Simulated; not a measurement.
**Geometry relaxation, with input and output: Ru (part 1 of 2)**

System: Ru (slab, 9 atoms in the cell).
Method: DFT PBE, scalar-relativistic, plane waves, PAW, no spin polarisation.

The structure derives from an entry of the Crystallography Open Database. The input holds or restrains some coordinates. Figures and captions count atoms from 1; the log counts them from 0 in places.

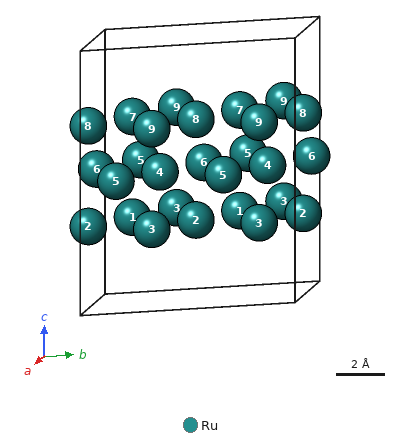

**Figure 1.** The starting structure (spheres-only view of the 1 × 2 repeat of the cell, with the vacuum cut short, seen slightly off an axis; atoms are numbered from 1 in the order of the input). An atom can appear more than once, as a periodic image.

### Key numbers

```tsv
quantity	value
outcome	converged under the restraints of the input
electrons treated	144
free energy	−52902.1146 eV
work function, top face	4.96 eV
work function, bottom face	4.96 eV
Fermi energy	3.635 eV
gap on the k-point mesh	none (metallic)
final volume	409.37 Å³
work function (upper face)	4.96 eV
largest force (length of the vector) at the end, held atoms and coordinates included	0.001 eV/Å
hardware	2 threads of Arm Neoverse V1, 112 GiB of memory available, shared host
wall time	63 s (CPU time 2 min)
peak memory	0.76 GiB
```

The program warns: the exchange-correlation potential is rough where the density is thin.

### Input file
```yaml
crystal:
  lattice:
    - [4.7112216561, 0.0, 0.0]
    - [-2.355610828, 4.080037637, 0.0]
    - [0.0, 0.0, 21.2967694969]
  atoms:
    - { symbol: Ru, position: [0.3333333333, 0.3333333333, 0.3991215664] }
    - { symbol: Ru, position: [0.6666666667, 0.0, 0.3991215664] }
    - { symbol: Ru, position: [0.0, 0.6666666667, 0.3991215664] }
    - { symbol: Ru, position: [0.6666666667, 0.6666666667, 0.5] }
    - { symbol: Ru, position: [0.0, 0.3333333333, 0.5] }
    - { symbol: Ru, position: [0.3333333333, 0.0, 0.5] }
    - { symbol: Ru, position: [0.3333333333, 0.3333333333, 0.6008784336] }
    - { symbol: Ru, position: [0.6666666667, 0.0, 0.6008784336] }
    - { symbol: Ru, position: [0.0, 0.6666666667, 0.6008784336] }
basis:
  ecutwfc: 420
kpoints:
  mp_grid: { grid: [6, 6, 1] }
hamiltonian:
  xc: pbe
scf:
  occupations: { method: gaussian, width: 0.1 }
output:
  forces: true
  eigenvalues: true
  write_density: true
  write_potential: true
  elf: true
  volumetric_format: npy
relax:
  adjacent_minimum: "off"
  f_tol: 0.03
  max_steps: 70
  constraints: [{ sites: [0, 1, 2] }]
efield:
  axis: 3
  dipole_correction: true
```

Run as:
```bash
dft run input.yaml --threads 2 --pin off --max-ram 5120MiB --backend cpu --events-out ev --progress --plain --runs-dir out
```

### The program's output
```
Engine: dft, aarch64-unknown-linux-gnu
Pseudopotentials: kind: paw
Pseudopotential: Ru, paw, valence charge 16, recommended cutoff 420 eV (normal), Ru.paw
Functional definition: PBE
  parameter kappa = 0.804
  parameter beta = 0.06672455060314922
  exchange = pbe_x(kappa = kappa, mu = beta*pi^2/3)
  correlation = pbe_c(beta = beta)
Crystal: 9 atoms, lattice volume = 409.366 Å³
Basis set: ecut = 420 eV, 7997 PW (Γ), exchange–correlation on 64×64×288 points (8 copies of the dense FFT grid, shifted against one another)
Bands: 87, of which v1, the nominal top of the filled ones, is band 72 counted from 1 (71 counted from 0)
Symmetry: 18 space group operations
k-points: 7 of 36 (time reversal used)
Non-local potential: Ru, projectors of the file, l = 0: 3, l = 1: 2, l = 2: 2, l = 3: 1
PAW form: soft (Blöchl's): semilocal exchange-correlation on the pseudo side does not see the compensation charge
PAW one-centre angular grid: Ru, 590 points (default); XC on 64 Gauss nodes
Initial density: superposition of atomic densities (neutral atoms: chi_scale 0, normalization atom), corrected by the library's trained network
Initial wavefunctions: pseudopotential atomic-orbital guess
Functional: x = pbe(κ = 0.804, μ = 0.2195149727645171), c = pbe(β = 0.06672455060314922)
SCF iter   1: F=—  HF=-52901.903880 eV  |F-HF|=—  |Δ(HF+E_count)|=         —  Δρ=8.95e-3  dr2=5.32e-1  ethr=1.77e-3  p=0.000 e·Å  D=4.49e-14 V/Å  ΔV_dip=-0.00 eV  dr2_dipole=2.12e-6  V_vac-E_F(+/−)=4.73/4.73 eV  ⟨swp⟩=8.1  Hψ=2638  notcnv=0
efield: sawtooth ramp at fractional position 0.9500 (placed from the atoms, in the widest stretch of the axis that holds none; the zero of the levels goes with the place), width 0.1000; the density the first Hamiltonian is built on has a dipole p = 0.000 e·Å; the dipole correction subtracts the counter field D = 4.49e-14 V/Å, which shifts the + side's vacuum level by -0.00 eV against the − side's; the planar-averaged density in the ramp window peaks in size at 9.4e-6 e/Å³
preconditioner: auto → LDOS  [metal: Δε(μ)=0.018 eV  Ē_g=4.142 eV  σ=0.100 eV  W_gap=0.10  n_scr=80 (ndim 8)  ℏωp=15.6 eV  f_vac=0.618  D(μ)=9.31/eV (n_scr^D=66)  β→1.0]
SCF iter   2: F=—  HF=-52901.917179 eV  |F-HF|=—  |Δ(HF+E_count)|=   1.33e-2  Δρ=8.37e-3  dr2=5.85e-1  ethr=3.70e-4  p=-0.000 e·Å  D=-8.07e-7 V/Å  ΔV_dip=0.00 eV  dr2_dipole=6.97e-6  V_vac-E_F(+/−)=4.82/4.82 eV  ⟨swp⟩=2.3  Hψ=1083  notcnv=0  defer=19
SCF iter   3: F=—  HF=-52901.880187 eV  |F-HF|=—  |Δ(HF+E_count)|=   3.70e-2  Δρ=1.72e-3  dr2=2.69e-2  ethr=3.70e-4  p=0.000 e·Å  D=1.22e-6 V/Å  ΔV_dip=-0.00 eV  dr2_dipole=3.97e-7  V_vac-E_F(+/−)=4.90/4.90 eV  ⟨swp⟩=2.1  Hψ=769  notcnv=0  defer=19
SCF iter   4: F=—  HF=-52901.880050 eV  |F-HF|=—  |Δ(HF+E_count)|=   1.37e-4  Δρ=5.02e-4  dr2=2.95e-3  ethr=1.87e-5  p=0.000 e·Å  D=3.26e-7 V/Å  ΔV_dip=-0.00 eV  dr2_dipole=2.56e-8  V_vac-E_F(+/−)=4.95/4.95 eV  ⟨swp⟩=2.0  Hψ=772  notcnv=0  defer=19
SCF iter   5: F=—  HF=-52901.880603 eV  |F-HF|=—  |Δ(HF+E_count)|=   5.53e-4  Δρ=1.11e-4  dr2=2.06e-4  ethr=2.05e-6  p=-0.000 e·Å  D=-1.12e-6 V/Å  ΔV_dip=0.00 eV  dr2_dipole=2.04e-9  V_vac-E_F(+/−)=4.98/4.98 eV  ⟨swp⟩=2.0  Hψ=798  notcnv=0  defer=7
SCF iter   6: F=—  HF=-52901.880613 eV  |F-HF|=—  |Δ(HF+E_count)|=   9.98e-6  Δρ=7.80e-5  dr2=3.34e-5  ethr=1.43e-7  p=0.000 e·Å  D=9.85e-7 V/Å  ΔV_dip=-0.00 eV  dr2_dipole=9.21e-10  V_vac-E_F(+/−)=5.01/5.01 eV  ⟨swp⟩=2.6  Hψ=974  notcnv=0  defer=7
SCF iter   7: F=-52901.880613 eV  HF=-52901.880614 eV  |F-HF|=6.44e-7  |Δ(HF+E_count)|=   1.04e-6  Δρ=2.36e-5  dr2=6.49e-6  ethr=1.56e-8  p=-0.000 e·Å  D=-9.19e-7 V/Å  ΔV_dip=0.00 eV  dr2_dipole=9.39e-9  V_vac-E_F(+/−)=5.01/5.01 eV  ⟨swp⟩=20.4  Hψ=6747  notcnv=0
SCF 1 converged in 7 iterations: F = -52901.880613 eV  dr2 = 6.49e-6
  greatest PAW one-centre occupation: 0.998 electrons in one spin orbital (limit 2), on the Ru atom at site 8 (counted from 0), in its partial waves of l = 0
relax step   1: F+E_penalty+E_count = -52901.88061333 eV  Δ(F+E_penalty+E_count) = +0.000e0 eV  max|allowed force component| = 9.457e-1 eV/Å  Δτ_max = 0.0000 Å  (7 SCF iters, dr2 threshold 2.25e-5 eV, accepted)
Initial density: handed on by an earlier stage of this run
Initial wavefunctions: those handed on with the density
SCF iter   1: F=—  HF=-52902.284980 eV  |F-HF|=—  |Δ(HF+E_count)|=         —  Δρ=1.67e-2  dr2=5.73e0  ethr=3.10e-3  p=-0.000 e·Å  D=-1.37e-6 V/Å  ΔV_dip=0.00 eV  dr2_dipole=1.39e0  V_vac-E_F(+/−)=4.97/4.97 eV  ⟨swp⟩=4.7  Hψ=1456  notcnv=0  defer=13
efield: sawtooth ramp at fractional position 0.9500 (handed on by an earlier solve), width 0.1000; the density the first Hamiltonian is built on has a dipole p = -0.000 e·Å; the dipole correction subtracts the counter field D = -1.37e-6 V/Å, which shifts the + side's vacuum level by +0.00 eV against the − side's; the planar-averaged density in the ramp window peaks in size at 2.7e-6 e/Å³
preconditioner: auto → LDOS  [metal: Δε(μ)=0.011 eV  Ē_g=4.382 eV  σ=0.100 eV  W_gap=0.06  n_scr=80 (ndim 8)  ℏωp=15.6 eV  f_vac=0.627  D(μ)=9.91/eV (n_scr^D=68)  β→1.0]
SCF iter   2: F=—  HF=-52902.222841 eV  |F-HF|=—  |Δ(HF+E_count)|=   6.21e-2  Δρ=1.41e-2  dr2=1.51e0  ethr=3.10e-3  p=-0.011 e·Å  D=-4.84e-3 V/Å  ΔV_dip=0.10 eV  dr2_dipole=1.50e-1  V_vac-E_F(+/−)=5.06/4.96 eV  ⟨swp⟩=2.3  Hψ=930  notcnv=0  defer=20
SCF iter   3: F=—  HF=-52902.105648 eV  |F-HF|=—  |Δ(HF+E_count)|=   1.17e-1  Δρ=5.00e-3  dr2=2.79e-1  ethr=1.05e-3  p=-0.000 e·Å  D=-2.05e-4 V/Å  ΔV_dip=0.00 eV  dr2_dipole=4.71e-2  V_vac-E_F(+/−)=4.98/4.98 eV  ⟨swp⟩=2.1  Hψ=908  notcnv=0  defer=21
SCF iter   4: F=—  HF=-52902.092478 eV  |F-HF|=—  |Δ(HF+E_count)|=   1.32e-2  Δρ=7.62e-4  dr2=1.27e-2  ethr=1.94e-4  p=-0.001 e·Å  D=-6.47e-4 V/Å  ΔV_dip=0.01 eV  dr2_dipole=2.84e-3  V_vac-E_F(+/−)=4.99/4.97 eV  ⟨swp⟩=2.0  Hψ=858  notcnv=0  defer=21
SCF iter   5: F=—  HF=-52902.093154 eV  |F-HF|=—  |Δ(HF+E_count)|=   6.77e-4  Δρ=4.35e-4  dr2=1.62e-3  ethr=8.85e-6  p=-0.000 e·Å  D=-3.21e-5 V/Å  ΔV_dip=0.00 eV  dr2_dipole=3.12e-4  V_vac-E_F(+/−)=4.96/4.96 eV  ⟨swp⟩=1.9  Hψ=812  notcnv=0  defer=20
SCF iter   6: F=—  HF=-52902.093228 eV  |F-HF|=—  |Δ(HF+E_count)|=   7.41e-5  Δρ=1.37e-4  dr2=3.61e-4  ethr=1.12e-6  p=0.001 e·Å  D=5.12e-4 V/Å  ΔV_dip=-0.01 eV  dr2_dipole=7.02e-5  V_vac-E_F(+/−)=4.95/4.96 eV  ⟨swp⟩=2.0  Hψ=885  notcnv=0  defer=20
SCF iter   7: F=-52902.093201 eV  HF=-52902.093227 eV  |F-HF|=2.65e-5  |Δ(HF+E_count)|=   1.23e-6  Δρ=5.45e-5  dr2=4.48e-5  ethr=3.88e-8  p=0.002 e·Å  D=7.59e-4 V/Å  ΔV_dip=-0.02 eV  dr2_dipole=1.97e-7  V_vac-E_F(+/−)=4.94/4.96 eV  ⟨swp⟩=21.3  Hψ=6544  notcnv=0
SCF 2 converged in 7 iterations: F = -52902.093201 eV  dr2 = 4.48e-5
relax step   2: F+E_penalty+E_count = -52902.09320069 eV  Δ(F+E_penalty+E_count) = -2.126e-1 eV  max|allowed force component| = 4.182e-1 eV/Å  Δτ_max = 0.1963 Å  (7 SCF iters, dr2 threshold 5.59e-5 eV, accepted)
SCF iter   1: F=—  HF=-52902.118791 eV  |F-HF|=—  |Δ(HF+E_count)|=         —  Δρ=2.95e-3  dr2=1.88e-1  ethr=1.33e-3  p=0.002 e·Å  D=7.59e-4 V/Å  ΔV_dip=-0.02 eV  dr2_dipole=4.50e-2  V_vac-E_F(+/−)=4.95/4.97 eV  ⟨swp⟩=2.1  Hψ=876  notcnv=0  defer=21
efield: sawtooth ramp at fractional position 0.9500 (handed on by an earlier solve), width 0.1000; the density the first Hamiltonian is built on has a dipole p = 0.002 e·Å; the dipole correction subtracts the counter field D = 7.59e-4 V/Å, which shifts the + side's vacuum level by -0.02 eV against the − side's; the planar-averaged density in the ramp window peaks in size at 2.4e-6 e/Å³
preconditioner: auto → LDOS  [metal: Δε(μ)=0.011 eV  Ē_g=4.320 eV  σ=0.100 eV  W_gap=0.06  n_scr=80 (ndim 8)  ℏωp=15.6 eV  f_vac=0.625  D(μ)=9.76/eV (n_scr^D=68)  β→1.0]
SCF iter   2: F=—  HF=-52902.116969 eV  |F-HF|=—  |Δ(HF+E_count)|=   1.82e-3  Δρ=2.68e-3  dr2=7.57e-2  ethr=1.31e-4  p=0.004 e·Å  D=1.70e-3 V/Å  ΔV_dip=-0.04 eV  dr2_dipole=9.81e-3  V_vac-E_F(+/−)=4.93/4.97 eV  ⟨swp⟩=1.9  Hψ=782  notcnv=0  defer=21
SCF iter   3: F=—  HF=-52902.114061 eV  |F-HF|=—  |Δ(HF+E_count)|=   2.91e-3  Δρ=1.04e-3  dr2=1.56e-2  ethr=5.26e-5  p=0.002 e·Å  D=7.32e-4 V/Å  ΔV_dip=-0.02 eV  dr2_dipole=3.02e-3  V_vac-E_F(+/−)=4.95/4.96 eV  ⟨swp⟩=2.0  Hψ=828  notcnv=0  defer=21
SCF iter   4: F=—  HF=-52902.113619 eV  |F-HF|=—  |Δ(HF+E_count)|=   4.42e-4  Δρ=1.95e-4  dr2=9.32e-4  ethr=1.08e-5  p=0.002 e·Å  D=8.00e-4 V/Å  ΔV_dip=-0.02 eV  dr2_dipole=2.39e-4  V_vac-E_F(+/−)=4.95/4.96 eV  ⟨swp⟩=1.9  Hψ=682  notcnv=0  defer=21
SCF iter   5: F=—  HF=-52902.114234 eV  |F-HF|=—  |Δ(HF+E_count)|=   6.15e-4  Δρ=9.04e-5  dr2=1.32e-4  ethr=6.47e-7  p=0.001 e·Å  D=6.03e-4 V/Å  ΔV_dip=-0.01 eV  dr2_dipole=3.33e-5  V_vac-E_F(+/−)=4.95/4.96 eV  ⟨swp⟩=2.0  Hψ=800  notcnv=0  defer=20
SCF iter   6: F=-52902.114240 eV  HF=-52902.114242 eV  |F-HF|=2.41e-6  |Δ(HF+E_count)|=   8.55e-6  Δρ=2.70e-5  dr2=5.09e-6  ethr=7.59e-9  p=0.001 e·Å  D=5.28e-4 V/Å  ΔV_dip=-0.01 eV  dr2_dipole=3.79e-7  V_vac-E_F(+/−)=4.95/4.96 eV  ⟨swp⟩=20.1  Hψ=6431  notcnv=0
SCF 3 converged in 6 iterations: F = -52902.114240 eV  dr2 = 5.09e-6
relax step   3: F+E_penalty+E_count = -52902.11423977 eV  Δ(F+E_penalty+E_count) = -2.104e-2 eV  max|allowed force component| = 6.684e-2 eV/Å  Δτ_max = 0.0379 Å  (6 SCF iters, dr2 threshold 1.09e-5 eV, accepted)
SCF iter   1: F=—  HF=-52902.113940 eV  |F-HF|=—  |Δ(HF+E_count)|=         —  Δρ=1.81e-4  dr2=2.39e-4  ethr=7.84e-6  p=0.001 e·Å  D=5.28e-4 V/Å  ΔV_dip=-0.01 eV  dr2_dipole=7.76e-5  V_vac-E_F(+/−)=4.95/4.96 eV  ⟨swp⟩=2.0  Hψ=894  notcnv=0  defer=2
efield: sawtooth ramp at fractional position 0.9500 (handed on by an earlier solve), width 0.1000; the density the first Hamiltonian is built on has a dipole p = 0.001 e·Å; the dipole correction subtracts the counter field D = 5.28e-4 V/Å, which shifts the + side's vacuum level by -0.01 eV against the − side's; the planar-averaged density in the ramp window peaks in size at 2.4e-6 e/Å³
preconditioner: auto → LDOS  [metal: Δε(μ)=0.013 eV  Ē_g=4.318 eV  σ=0.100 eV  W_gap=0.07  n_scr=80 (ndim 8)  ℏωp=15.6 eV  f_vac=0.625  D(μ)=9.54/eV (n_scr^D=66)  β→1.0]
SCF iter   2: F=—  HF=-52902.113928 eV  |F-HF|=—  |Δ(HF+E_count)|=   1.17e-5  Δρ=1.02e-4  dr2=1.43e-4  ethr=1.66e-7  p=0.001 e·Å  D=2.43e-4 V/Å  ΔV_dip=-0.01 eV  dr2_dipole=1.74e-5  V_vac-E_F(+/−)=4.95/4.96 eV  ⟨swp⟩=2.4  Hψ=961  notcnv=0  defer=2
SCF iter   3: F=—  HF=-52902.113930 eV  |F-HF|=—  |Δ(HF+E_count)|=   1.46e-6  Δρ=6.73e-5  dr2=6.17e-5  ethr=9.96e-8  p=0.001 e·Å  D=2.47e-4 V/Å  ΔV_dip=-0.01 eV  dr2_dipole=1.15e-6  V_vac-E_F(+/−)=4.96/4.96 eV  ⟨swp⟩=2.0  Hψ=838  notcnv=0  defer=2
SCF iter   4: F=—  HF=-52902.114592 eV  |F-HF|=—  |Δ(HF+E_count)|=   6.62e-4  Δρ=2.16e-5  dr2=5.08e-6  ethr=4.29e-8  p=0.000 e·Å  D=1.71e-4 V/Å  ΔV_dip=-0.00 eV  dr2_dipole=4.53e-7  V_vac-E_F(+/−)=4.96/4.96 eV  ⟨swp⟩=2.0  Hψ=753  notcnv=0  defer=2
SCF iter   5: F=—  HF=-52902.114591 eV  |F-HF|=—  |Δ(HF+E_count)|=   6.21e-7  Δρ=6.13e-6  dr2=7.48e-7  ethr=3.53e-9  p=0.000 e·Å  D=1.07e-4 V/Å  ΔV_dip=-0.00 eV  dr2_dipole=1.80e-7  V_vac-E_F(+/−)=4.96/4.96 eV  ⟨swp⟩=2.0  Hψ=790  notcnv=0  defer=2
SCF iter   6: F=—  HF=-52902.114591 eV  |F-HF|=—  |Δ(HF+E_count)|=   8.56e-8  Δρ=5.23e-6  dr2=3.24e-7  ethr=5.19e-10  p=0.000 e·Å  D=4.34e-5 V/Å  ΔV_dip=-0.00 eV  dr2_dipole=6.51e-8  V_vac-E_F(+/−)=4.96/4.96 eV  ⟨swp⟩=2.4  Hψ=852  notcnv=0  defer=2
SCF iter   7: F=-52902.114591 eV  HF=-52902.114591 eV  |F-HF|=2.81e-8  |Δ(HF+E_count)|=   1.13e-9  Δρ=1.06e-6  dr2=6.80e-9  ethr=6.94e-11  p=0.000 e·Å  D=1.47e-5 V/Å  ΔV_dip=-0.00 eV  dr2_dipole=1.74e-9  V_vac-E_F(+/−)=4.96/4.96 eV  ⟨swp⟩=14.7  Hψ=5122  notcnv=0
SCF 4 converged in 7 iterations: F = -52902.114591 eV  dr2 = 6.80e-9
relax step   4: F+E_penalty+E_count = -52902.11459150 eV  Δ(F+E_penalty+E_count) = -3.517e-4 eV  max|allowed force component| = 5.438e-4 eV/Å  Δτ_max = 0.0028 Å  (7 SCF iters, accepted)
```

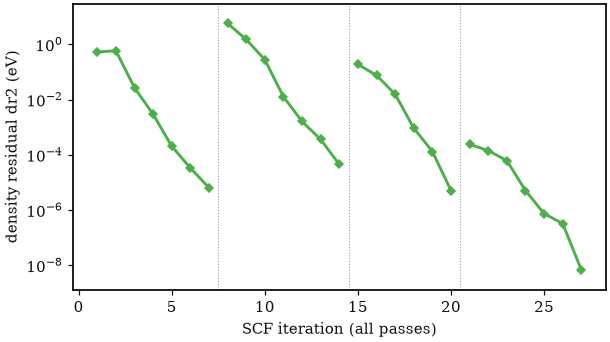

**Figure 2.** Convergence of the self-consistent field: density residual dr2 against the SCF iteration. The dotted lines part the SCF passes of the relaxation: geometry steps, rejected trials and re-solves on a re-selected basis. The passes take 7, 7, 6 and 7 iterations.

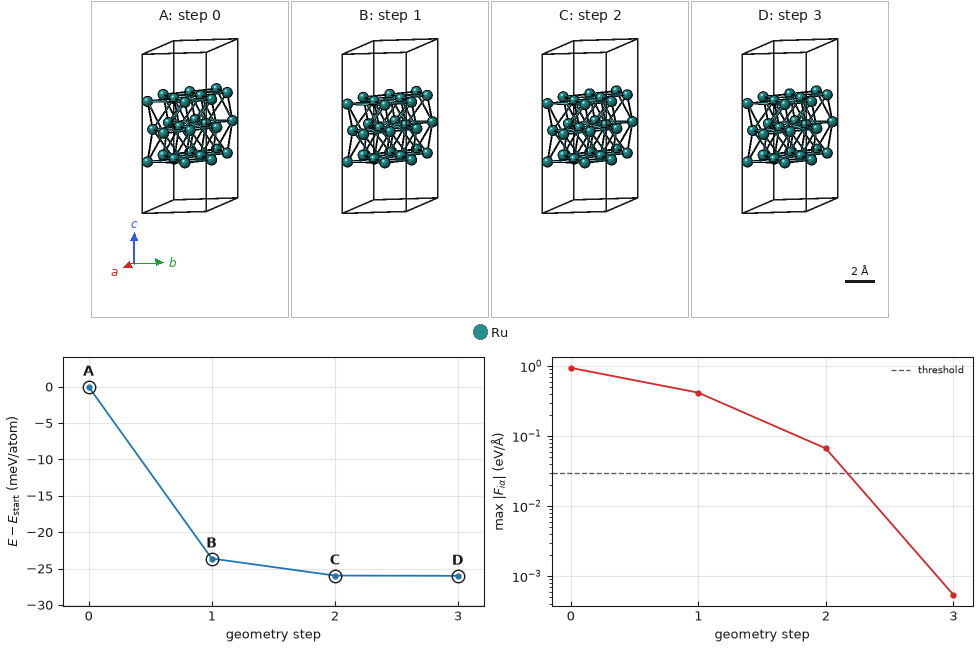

**Figure 3.** Frames of the restrained relaxation (ball-and-stick view of the 2 × 1 repeat of the cell, with the vacuum cut short, seen slightly off an axis) above the curves, on which the letters mark them (the first geometry is step 0 here and step 1 in the log).

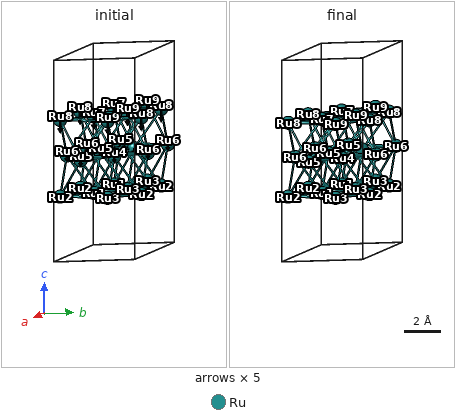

**Figure 4.** Before (left) and after (right) the restrained relaxation, at one scale (ball-and-stick view of the 2 × 1 repeat of the cell, with the vacuum cut short, seen slightly off an axis). The black arrows give the displacements, magnified 5 times. The energy falls by 26.0 meV per atom in 3 geometry steps. The largest force component goes from 0.95 to 0.00054 eV/Å. The largest moves, 0.16 Å, are those of Ru7, Ru8 and Ru9. The cell stays as it was. Among the contacts that change: Ru1–Ru4 2.661 → 2.598 Å. (Atoms are counted from 1 in the order of the input.)
